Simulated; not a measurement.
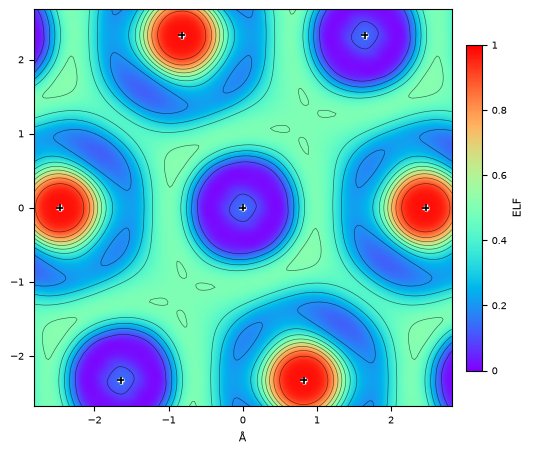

The electron localisation function on a plane through atoms (crosses mark nuclei in the plane).

Method: DFT PBE, scalar-relativistic, plane waves, PAW.

Candidates:
A. AlCo, a = 4.94 Å, b = 4.94 Å, c = 4.94 Å, α = 109.47°, β = 109.47°, γ = 109.47°. Space group Pm-3m; a cell that goes back to a database of computed crystals (as listed there, or changed since), not necessarily the ambient phase; computed without spin polarisation.
B. Si$_{2}$Ni, a = 6.55 Å, b = 3.85 Å, c = 3.85 Å, α = 90.00°, β = 123.71°, γ = 90.00°. Space group C2/m; a cell that goes back to a database of computed crystals (as listed there, or changed since), not necessarily the ambient phase; computed without spin polarisation.

Which candidate gave the map?

Answer. Candidate A: AlCo on the (001) plane of the calculation cell, which holds Al and Co. Al–Co (2.47 Å): the ELF is about 0.40 at the midpoint.

Wall-clock times: PBE single point (8 atoms), 57 s; PBE relaxation (6 atoms), 2.4 min. They ran on one thread of Arm Neoverse V1. Each time covers all that its run computed. The hosts were shared with other jobs. The program was a development build.
